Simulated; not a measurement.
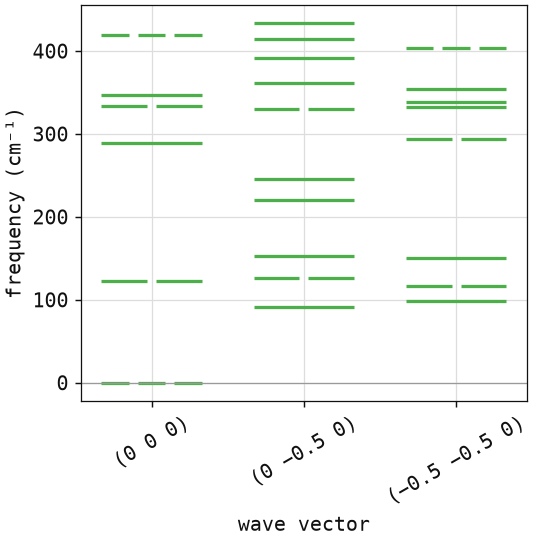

Plotted: phonon frequencies at several wave vectors (in fractions of the reciprocal vectors of the given cell). Imaginary frequencies are drawn as negative.

Computed with an electronic-structure code: harmonic phonon frequencies at the irreducible points of a q mesh with atoms at rest in the given cell, q in fractions of the reciprocal cell vectors, no long-range term at q = 0, imaginary frequencies are negative, the first points where there are many; plane waves with PAW datasets. Level: PBE, no spin polarisation.

**For which of these solids was it computed?**
A. MgO, Fm-3m (No. 225), 9.6 Å³/atom
B. Ba, P6_3/mmc (No. 194), 64.3 Å³/atom
C. ZnS, P3_221 (No. 154), 19.7 Å³/atom
D. AlGaP₂, P-4m2 (No. 115), 20.9 Å³/atom

D, AlGaP₂: modes from 0.0 to 433.6 cm⁻¹. The others give: Ba, modes from 0.0 to 70.2 cm⁻¹; ZnS, modes from 0.0 to 353.4 cm⁻¹; MgO, modes from 0.0 to 647.2 cm⁻¹.

For AlGaP₂, limits of the calculation: response not fully shown to be converged on the k mesh; vibrations at or below zero.

For Ba, limits of the calculation: metal sensitive to the k mesh.

For ZnS, limits of the calculation: response not fully shown to be converged on the k mesh; vibrations at or below zero.

Time and hardware: 4 timed runs behind this (PBE phonon) took 5 to 38 min of wall time each, on one thread of various Arm Neoverse and Intel Xeon processors. Launch command: `dft run input.yaml --threads 1 --pin off --max-ram 2560MiB --backend cpu --events-out ev --progress --plain --runs-dir out`. The hosts were shared, so the times are rough. The program was a development build.
